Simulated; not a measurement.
System: NiAs-type PtSn, space group P6_3/mmc, 4 atoms in the cell.

```cif
data_structure
_symmetry_space_group_name_H-M 'P6_3/mmc'
_symmetry_Int_Tables_number 194
_cell_length_a 4.1014
_cell_length_b 4.1014
_cell_length_c 5.4405
_cell_angle_alpha 90.000
_cell_angle_beta 90.000
_cell_angle_gamma 120.000
_cell_volume 79.26
loop_
_atom_site_label
_atom_site_type_symbol
_atom_site_symmetry_multiplicity
_atom_site_Wyckoff_symbol
_atom_site_fract_x
_atom_site_fract_y
_atom_site_fract_z
_atom_site_occupancy
Pt1 Pt 2 a 0.00000 0.00000 0.50000 1
Sn1 Sn 2 c 0.66667 0.33333 0.75000 1
```

RPBE, built-in PAW, no spin polarisation, no spin-orbit coupling, 8×8×5 k mesh, 420 eV cutoff, Fermi-Dirac smearing of 0.05 eV.

What will the band structure look like? The path is Γ–M–K–Γ–A–L–H–A|L–M|K–H.

A metal: 4 bands cross the Fermi level along this path. Bands cross the Fermi level on Γ–M, M–K, K–Γ, A–L, L–H, H–A, L–M and K–H, and not on Γ–A. At M the nearest levels lie 1.51 eV below and 1.09 eV above the Fermi level.

Spin-orbit coupling is left out, which matters for Pt and Sn. The PAW data sets were made with another functional. The cell is at 10 GPa in this functional.

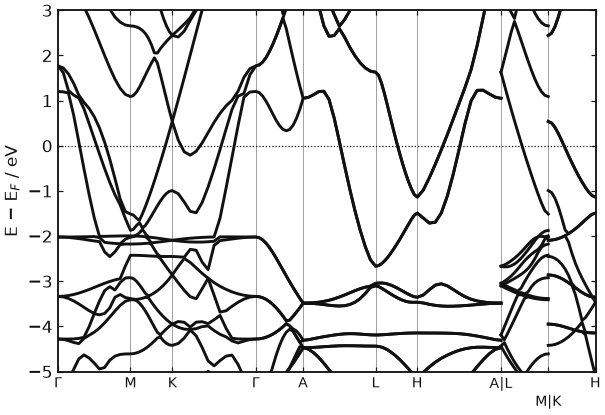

Band structure. Energies are counted from the Fermi level.

A run of the RPBE band structure behind this (4 atoms in its input) took 9.4 s on one thread of Intel Xeon at 2.3 GHz, with a peak memory of 0.49 GiB. Launch command: `dft run input.yaml --threads 1 --pin off --max-ram 3584MiB --backend cpu --events-out ev --progress --plain --runs-dir out`. The host was shared with other jobs. The program was a development build.
